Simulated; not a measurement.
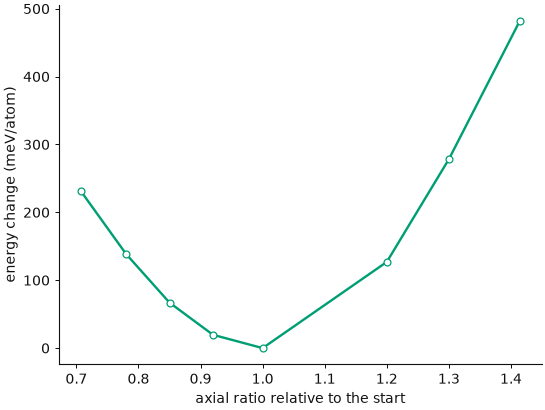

The plot gives the computed energy change against relative axial ratio.

Computed with an electronic-structure code: deformation of a crystal at fixed volume, lengths along the axis scaled against those across it, fractional coordinates fixed, by plane-wave density functional theory with PAW datasets, free energies less that of the undisturbed cell, pressure positive in compression; scalar-relativistic. Level: PBEsol, no spin polarisation.

For which of these solids was it computed?
A. GaP, F-43m (No. 216), 20.2 Å³/atom, path tetragonal
B. Al₂O₃, R3m (No. 160), 9.0 Å³/atom, path axial
C. K, Im-3m (No. 229), 71.8 Å³/atom, path tetragonal

Answer. A, GaP: energy change from 0 meV/atom to 482 meV/atom. The others give: K, energy change from −0.64 meV/atom to 80.23 meV/atom; Al₂O₃, energy change from 0 meV/atom to 253 meV/atom.

For Al₂O₃, limits of the calculation: reference crystal is not relaxed; the atomic fractions, and in a volume scan the shape, are frozen while scaling, which makes layered, chain and framework solids too stiff.

For GaP, limits of the calculation: gap closes along the scan on a mesh chosen for the insulator; reference crystal is not relaxed.

For K, limits of the calculation: reference crystal is not relaxed.

Time and hardware: 26 of the runs behind this (PBEsol single point) needed 2.3 to 13 s of wall time each (median 8.4 s), on one thread of Arm Neoverse V1 (where recorded). Some hosts were shared, so the times are rough. The program was a development build.
